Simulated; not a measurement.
A periodic structure is given below.

```
Ti Al
1.0
     3.94834    0.00000    0.00000
     0.00000    3.94834    0.00000
     0.00000    0.00000   13.84503
Ti Al
3 9
Direct
  0.00000 0.00000 0.21387
  0.00000 0.00000 0.49905
  0.00000 0.00000 0.78423
  0.50000 0.00000 0.07128
  0.50000 0.00000 0.35646
  0.50000 0.00000 0.64164
  0.00000 0.50000 0.07128
  0.00000 0.50000 0.35646
  0.00000 0.50000 0.64164
  0.50000 0.50000 0.78423
  0.50000 0.50000 0.21387
  0.50000 0.50000 0.49905
```

### Describe what this structure looks like.

The material is TiAl₃. Space group P4mm (No. 99), lattice primitive tetragonal. The cell comprises 3 formula units: 3 Ti, 9 Al. Ti takes three kinds of site: 1a with twelve Al in a cuboctahedral arrangement at 2.79 Å; 1a with twelve Al in a cuboctahedral arrangement at 2.79 Å; 1a with eight Al at 2.79 Å. The contacts within bonding distance build TiAl3 layers parallel to (001).

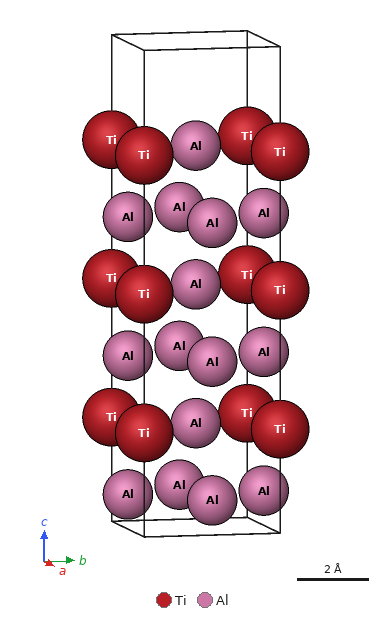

View slightly off an axis, drawn as a spheres-only model. The conventional unit cell is drawn as a box. Colours: titanium red, aluminium pink.

Starting structure: a structure listed in the Materials Project. The crystal was then opened or pressed together across a cut. The program was used for an electronic-structure calculation on it.

At this level of theory the run's own cell isn't at rest (forces up to 0.8 eV/Å), so its distances can differ from those at equilibrium, the more so the softer the solid.

Run time: a run of the PBEsol single point behind this (12 atoms in its input) needed 39 s on 2 threads of Arm Neoverse V2, with a peak memory of 0.8 GiB. The command was `dft run input.yaml --threads 2 --pin off --max-ram 5120MiB --backend cpu --events-out ev --progress --plain --runs-dir out`. The host was shared with other jobs. The program was a development build.
